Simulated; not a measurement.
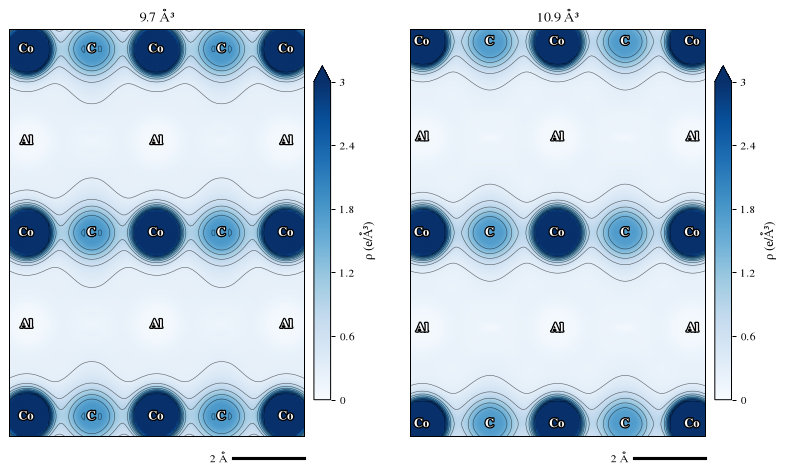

AlCo3C. The valence pseudo-density of cells scaled evenly to different volumes (given per atom above each panel), on the (110) plane of each (indices in the axes of the cell below), at one length scale and on one colour scale.

A structure from a database of computed crystals, not necessarily the ambient phase; the program warned that a starting moment wasn't kept; spin-polarised, but the moments vanished.

The calculation used an electronic-structure code, Kohn-Sham DFT of a periodic cell, PBE, built-in PAW.

Core electrons are frozen (PAW), and the valence fields are smoothed inside the atomic spheres.

The largest cell:

```xyz
5
Lattice="3.7959 0.0000 0.0000 0.0000 3.7959 0.0000 0.0000 0.0000 3.7959" Properties=species:S:1:pos:R:3 pbc="T T T"
Co    1.8980    1.8980    0.0000
Co    1.8980    0.0000    1.8980
Co    0.0000    1.8980    1.8980
Al    0.0000    0.0000    0.0000
C     1.8980    1.8980    1.8980
```

| volume (Å³/atom) | Co–C contact in the plane (Å) | ρ at its midpoint (e/Å³) | pressure (GPa) | 
| --- | --- | --- | --- |
| 9.70 | 1.823 | 0.998 | 15.5 | 
| 10.73 | 1.886 | ? | ? | 
| 10.94 | 1.898 | 0.842 | −12.5 | 

Question: What values belong in the row with question marks?

Answer: Over the known rows ln ρ falls by 2.27 per Å of Co–C distance (the line through the two), which gives 0.865 e/Å³ at 1.886 Å; the calculation gives 0.865 e/Å³. For the pressure, a straight line in volume between the neighbouring rows gives −7.8 GPa; the calculation gives −9.0, lower because pressure rises ever faster on compression.

Run times: 3 timed runs behind this (PBE single point; inputs of 5 atoms) took 8.9 to 22 s of wall time each, on 2 threads of Intel Xeon at 2.7 GHz. Launch command: `dft run input.yaml --threads 2 --pin off --max-ram 5120MiB --backend cpu --events-out ev --progress --plain --runs-dir out`. The hosts were shared with other jobs. The program was a development build.
